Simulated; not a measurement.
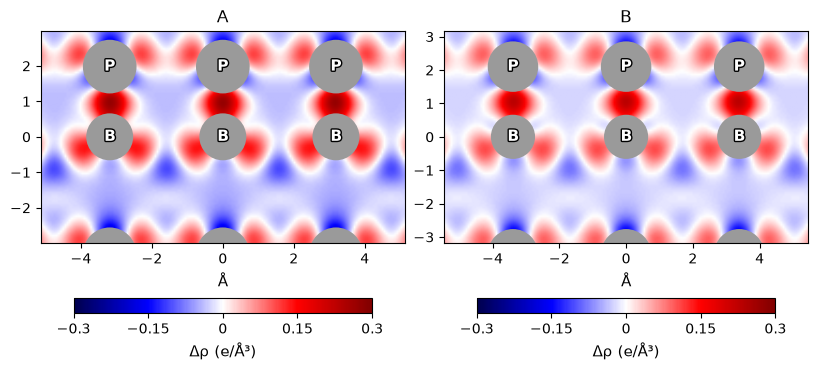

BP: deformation density on the (010) plane of the conventional cell at two volumes, with the same fractional coordinates and one colour scale. Grey discs cover the cores.

Space group P6_3mc. This isn't the usual form at ambient conditions. The cell comes from a database of computed structures, not from a measurement.

All numbers below come from DFT r2SCAN, scalar-relativistic, plane waves, PAW.

Q: How do the two volumes compare, and how does the bonding charge respond?

A: B is the larger cell: B has 120 % of the volume of A. From A to B, B–P goes from 1.96 to 2.08 Å, and Δρ at its midpoint from +0.29 to +0.24 e/Å³. The pressure is 0 GPa in A and −22 GPa in B. Bader charges in A: B +0.63 and P −0.64 e; in B: B +0.44 and P −0.44 e. The rearranged charge is 0.29 e an atom in A and 0.26 e in B.

Run times: 53 s (base cell) and 45 s (scaled cell), on 1 thread of Arm Neoverse V2, on a shared host.
